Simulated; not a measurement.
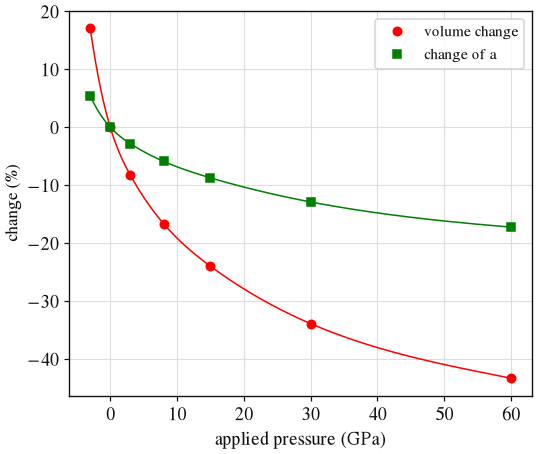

Plotted: volume change and change of a against applied pressure for TlI, space group Pm-3m (No. 221).

Cell as given: a = 4.064 Å, b = 4.064 Å, c = 4.064 Å, α = 90.00°, β = 90.00°, γ = 90.00°; 2 atoms.

How it was computed, with an electronic-structure code: volume, enthalpy and cell of a crystal along a series of hydrostatic pressures at zero temperature, keeping its symmetry; changes are against the given cell; the k mesh follows the cell and the gap; plane waves with PAW datasets, Γ-centred k mesh. Level: LDA, no spin polarisation.

```json
{"setting": "wave cutoff", "value": "420 eV"}
{"setting": "occupations", "value": "Gaussian"}
{"setting": "k mesh at zero pressure", "value": "8×8×8"}
{"setting": "smearing width at zero pressure", "value": "0.02 eV"}
```

The change of b equals the change of a; the change of c equals the change of a.

### What does the volume change do across the range?

It falls from 17.05 % at applied pressure −3 GPa to −43.34 % at 60 GPa.

### What does the change of a do across the range?

It falls from 5.39 % at applied pressure −3 GPa to −17.25 % at 60 GPa.

Keep in mind: a crossing between the sampled k points may be missed; the gap is small or closes, and spin-orbit coupling could change it; narrow smearing for a metal.

Run times: 7 timed runs behind this (inputs of 2 atoms) took 9.8 to 28 s of wall time each (median 22 s), on one thread of AMD EPYC (Zen 3) or virtual AMD Turin (Zen 5). Among them: LDA cell relaxation, 24 s. Launch command: `dft run input.yaml --threads 1 --pin off --max-ram 2560MiB --backend cpu --events-out ev --progress --plain --runs-dir out`. The hosts were shared, and the program was a development build.
